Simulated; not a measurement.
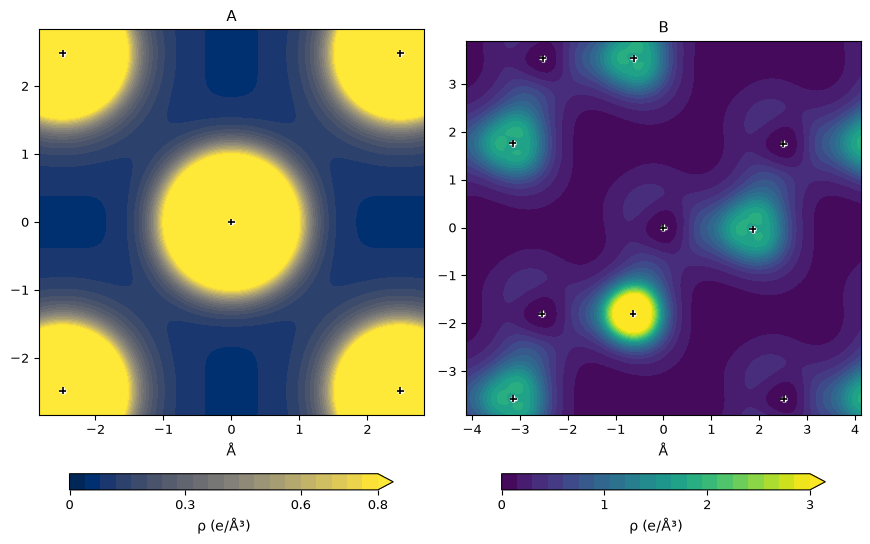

The valence electron density of 2 systems, each on a plane through atoms (crosses mark nuclei in the plane).

Level of theory: DFT PBEsol, scalar-relativistic, plane waves, PAW.

System 1: La3Tl, the (010) plane of the conventional cell. Space group Pm-3m; a generated structure, not necessarily the stable one; built by placing these elements on a known structure type.

```yaml
crystal:
  lattice:
    - [4.96763, 0.00000, 0.00000]
    - [0.00000, 4.96763, 0.00000]
    - [0.00000, 0.00000, 4.96763]
  atoms:
    - { symbol: La, position: [0.00000, 0.50000, 0.50000] }
    - { symbol: La, position: [0.50000, 0.50000, 0.00000] }
    - { symbol: La, position: [0.50000, 0.00000, 0.50000] }
    - { symbol: Tl, position: [0.00000, 0.00000, 0.00000] }
```

System 2: Si16C15N (cell with a defect), the (11̄0) plane of the calculation cell. Spin-polarised.

### Which map belongs to which system?

Panel A is system 1, La3Tl: the plane holds La and Tl. La–Tl (3.51 Å): ρ is about 0.13 e/Å³ halfway. Panel B is system 2, Si16C15N: the plane holds Si, N and C. Si–C (1.87 Å): ρ at the midpoint is about 0.91 e/Å³.

Wall time of the runs: PBEsol cell relaxation (4 atoms), 3.9 s on 8 threads of Arm Neoverse V1; PBEsol relaxation (32 atoms), 12 s on 8 threads of AMD EPYC 7B13 (Zen 3). Each time covers all that its run computed. The hosts were shared, so the times are rough. The program was a development build.
